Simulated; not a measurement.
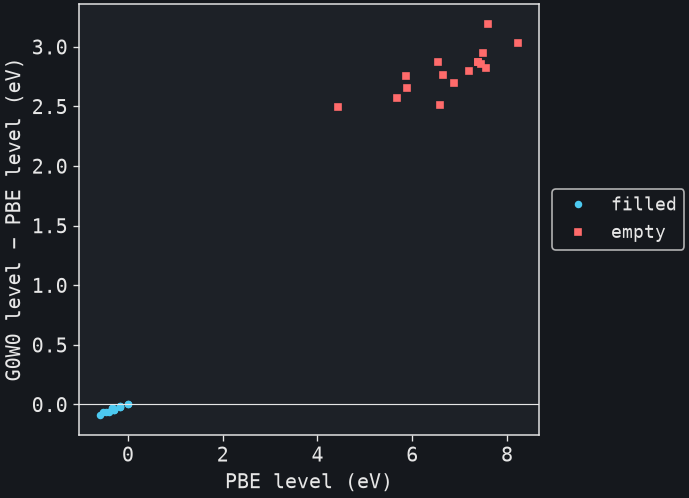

Change of each level from PBE to G0W0 against its PBE energy, both sets counted from their own valence top.

System: rocksalt KBr, space group Fm-3m (No. 225), 2 atoms in the primitive cell, relaxed with r2SCAN; cubic a = 6.605 Å. Starting point: PBE, built-in PAW set, no spin polarisation, no spin-orbit coupling, 4×4×4 k mesh, 420 eV cutoff, fixed occupations. Many-body step: G0W0 with empty bands 215, screening cutoff 120 eV and frequency treatment contour deformation.

### What does G0W0 do to the gap?

Over the k points that were corrected, the smallest gap goes from 4.43 eV in PBE (direct at Γ) to 6.93 eV in G0W0 (direct at Γ), a change of +2.50 eV (+56 %).

### Is the correction a rigid shift of the empty levels?

Counted from the valence top, the lowest empty level moves by +2.50 eV at Γ, +2.75 eV at X and +2.52 eV at L; over the 8 points that were corrected the shifts run from +2.50 to +2.88 eV: a spread of 0.38 eV on a mean of 2.67 eV, so one scissor shift describes this level only roughly.

### What are the quasiparticle weights at the band edges?

The quasiparticle weight (renormalisation factor) lies between 0.80 and 0.86 for the top filled and first empty levels.

```
k point  PBE direct gap (eV)  G0W0 direct gap (eV)
      Γ                 4.43                  6.93
      X                 6.15                  8.96
      L                 6.92                  9.46
```

Spin-orbit coupling is left out, which matters for Br. The k mesh is thin for GW. Bands, cutoffs and mesh are finite, so these values aren't at the basis limit.

Run time: the run behind this (2 atoms in its input) took 26 s of wall time on 2 threads of Arm Neoverse V1. Launch command: `dft run input.yaml --threads 2 --pin off --max-ram 2211MiB --backend cpu --events-out ev --progress --plain --runs-dir out`. The host was shared, so the time is rough. The program was a development build.
